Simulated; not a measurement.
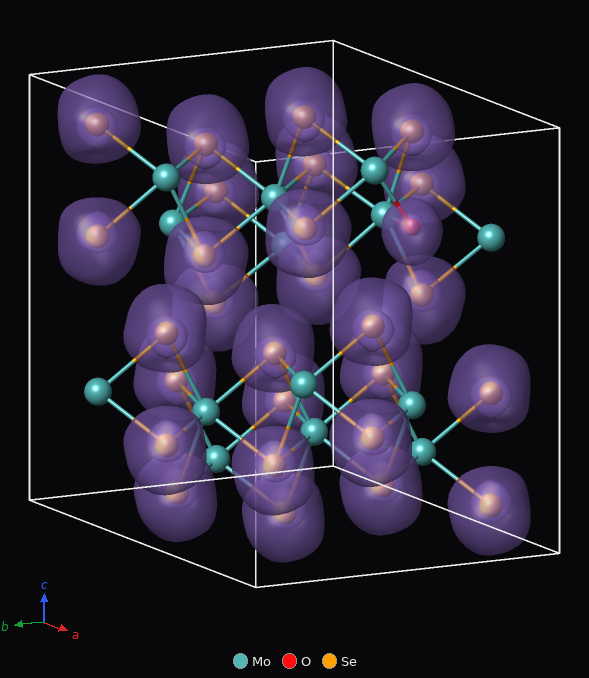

*Mo14Se27O (cell with a defect). Isosurface of the electron localisation function at 0.65 (purple), seen at an oblique angle. Core shells and regions of very low density are left out. Sticks mark near contacts.*

Computed without spin polarisation.

All numbers below come from DFT PBE+D3(BJ), scalar-relativistic, plane waves, PAW.

In a PAW calculation such maps are meaningful between the atoms, not at the nuclei.

Q: Identify the bonds, lone pairs and shells in this picture.

A: The surface consists of one region wrapped around O (its valence shell) and 27 regions wrapped around Se (the valence shell of each), counted in one cell of 42 atoms. Any copies at cell faces, edges or corners count once. Along the contacts the grid gives the following. Mo–O (2.07 Å): the ELF peaks at about 0.80 in the valence shell of O, 0.6 Å from its nucleus, and drops to about 0.20 between the two atoms (no shared electron pair shows on this line). Mo–Se (2.52 Å): the ELF is about 0.50 at the midpoint.

Q: Does the calculation make it a metal, or give it a gap?

A: It is gapped, with a Kohn–Sham gap of 0.89 eV at the computed k-points, an upper bound to the gap of this method.

Time and hardware: the PBE+D3(BJ) relaxation behind this (42 atoms in its input) took 5.3 min on 8 threads of Arm Neoverse V1, with a peak memory of 9.6 GiB. Launch command: `dft run input.yaml --threads 8 --pin off --max-ram 22528MiB --backend cpu --events-out ev --progress --plain --runs-dir out`. The host was shared, so the time is rough. The program was a development build.
